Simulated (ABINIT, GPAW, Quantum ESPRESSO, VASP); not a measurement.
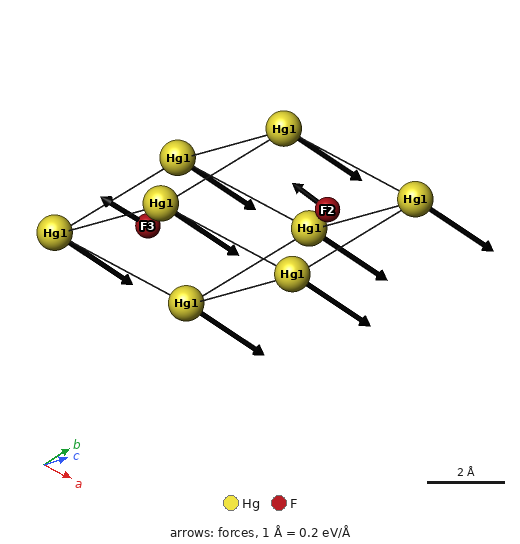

HgF2 (3 atoms) with its atoms moved off their places at random, by some hundredths of an ångström. The arrows are the forces from ABINIT (JTH PAW PBE v2.0). The parent cell is a structure as deposited in the Crystallography Open Database.

```
Hg F
1.0
     0.00000    2.77000    2.77000
     2.77000    0.00000    2.77000
     2.77000    2.77000    0.00000
Hg F
1 2
Direct
  0.98158 0.00135 0.00099
  0.75541 0.74849 0.74728
  0.25598 0.25760 0.24330
```

The same cell was run in four programs or potential sets. Alike in all runs: functional PBE; k mesh 8 × 8 × 8 on the run's cell of 3 atoms; occupations fermi-dirac, width 0.05 eV; no spin polarisation; no spin-orbit coupling. The table gives the size of the force on each atom, with the net force on the cell removed.

| program | force on Hg1 (eV/Å) | force on F2 (eV/Å) | force on F3 (eV/Å) |
| --- | --- | --- | --- |
| ABINIT (JTH PAW PBE v2.0) | 0.421 | 0.172 | 0.259 |
| VASP (PBE potentials, release 64 Hg, F) | 0.449 | 0.182 | 0.278 |
| GPAW (PAW data 1.2.1) | ? | ? | ? |
| Quantum ESPRESSO (SSSP 1.3 efficiency) | 0.406 | 0.164 | 0.253 |

### Estimate the row of GPAW (PAW data 1.2.1).

0.436 eV/Å on Hg1, 0.176 eV/Å on F2 and 0.272 eV/Å on F3. The medians of the other rows are 0.421, 0.172, 0.259 eV/Å.

### How well do the programs agree?

The force on Hg1, the largest, spans 0.406 to 0.449 eV/Å. Against the median force vectors, the rows deviate by 0.011 eV/Å rms as a rule and by 0.015 eV/Å at most. With one functional throughout, the spread comes from potentials, basis sets and numerical settings. Deviations count direction as well as size.

Wall time with 3 atoms in the input: PBE single point in Quantum ESPRESSO, 4.9 min on one thread, on Arm Neoverse V1 or Intel Xeon Platinum 8488C (Sapphire Rapids). The hosts were shared with other jobs, which can slow a run. The version of Quantum ESPRESSO was 7.5.
